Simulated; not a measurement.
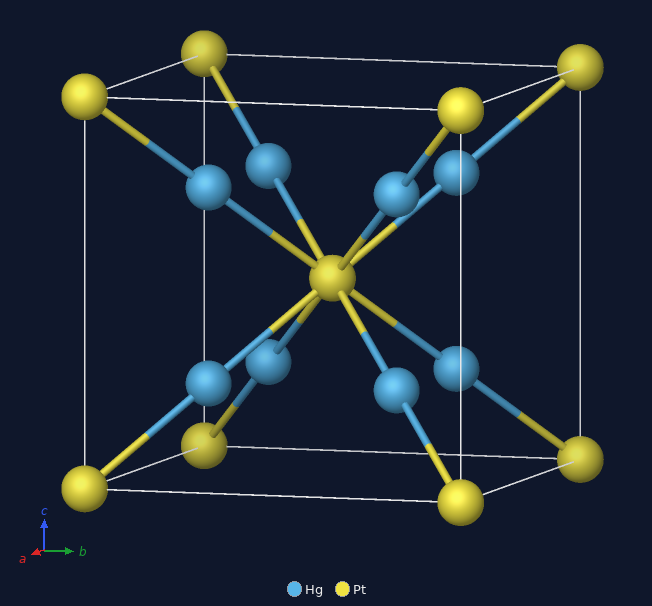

Structure drawing (ball-and-stick), viewed slightly off an axis. The conventional unit cell is drawn as a box. Cell: a = 6.37 Å, b = 6.37 Å, c = 6.37 Å, α = 90.00°, β = 90.00°, γ = 90.00°.

The structure comes from a structure as deposited in the Crystallography Open Database. Earlier steps of the study may have refined or changed the cell and positions. It was run through an electronic-structure code as a DFT input.

### State composition, symmetry and coordination.

Chemical formula Hg4Pt. The structure has Im-3m (No. 229) symmetry and a body-centred cubic lattice. Atoms per cell: 10 (8 Hg, 2 Pt). About every Hg there are two Pt in a linear arrangement at about 2.8 Å. Pt bonds to eight Hg in a cubic arrangement at about 2.8 Å. The bonds build a three-dimensional framework.

Method used: DFT PBE, scalar-relativistic, plane waves, PAW. It ran with an energy cutoff of 420 eV, k-points about 0.17 Å⁻¹ apart, Gaussian smearing of 0.1 eV, no spin polarisation.

### What is the band gap, if any?

No gap: in this calculation bands cross the Fermi level.

### How are the electrons shared out in a Bader analysis?

Hg +0.09 e; Pt -0.38 e.

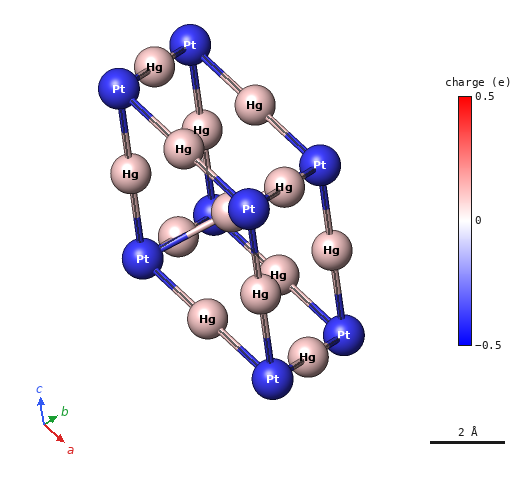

The atoms coloured by those charges. The run's cell of 5 atoms is drawn, so axes and origin can differ from the first picture.

### Is the structure in equilibrium?

Yes. All forces vanish to within 0.01 eV/Å. The pressure is 0.0 GPa, close to zero.

The PBE single point behind this (5 atoms in its input) took 82 s of wall time on one thread of Arm Neoverse V1. Launch command: `dft run input.yaml --threads 1 --pin off --max-ram 2560MiB --backend cpu --events-out ev --progress --plain --runs-dir out`. The host was shared with other jobs. The program was a development build.
